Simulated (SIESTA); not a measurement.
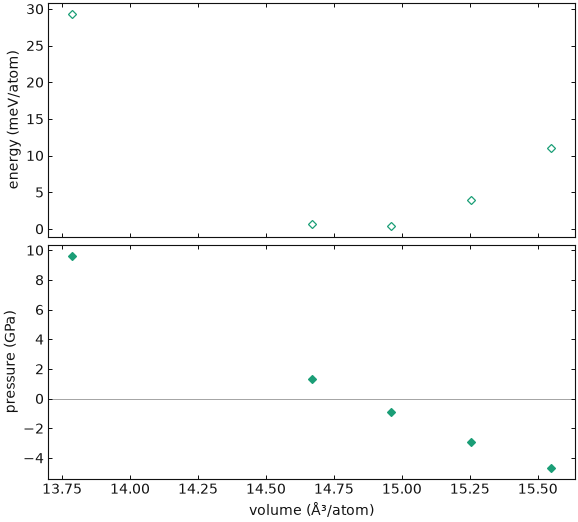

Plotted: energy and pressure against volume for Si, space group P6/mmm (No. 191).

Cell as given: a = 2.621 Å, b = 2.621 Å, c = 2.466 Å, α = 90.00°, β = 90.00°, γ = 120.00°; 1 atom.

Calculation (SIESTA 5.4.2): DFT in numerical atomic orbitals with pseudopotentials, no spin polarisation; energies at scaled volumes of the given cell, shape and fractions fixed, counted from the fit's minimum, third-order Birch-Murnaghan fit. Level: PBEsol.

- k mesh: 12×12×11
- occupations: Fermi–Dirac
- smearing width: 0.05 eV
- potentials: PseudoDojo 0.4 standard, converted to PSML, two zetas on semicore shells
- program settings: basis DZP, mesh cutoff 500 Ry

The points at volume 14.08 Å³/atom and 14.37 Å³/atom are left out of the plot. What values does the calculation give there?

```tsv
volume (Å³/atom)	energy (meV/atom)	pressure (GPa)
14.08	14.59	6.55
14.37	5.23	3.76
```

Caveats: mulliken charges mean little with such far-reaching orbitals; the atomic fractions, and in a volume scan the shape, are frozen while scaling, which makes layered, chain and framework solids too stiff.

Time and hardware: the PBEsol equation of state behind this took 3.1 min (wall time) on one thread of Intel Xeon 6975P-C (Granite Rapids). The host was shared with other jobs, which can slow a run.
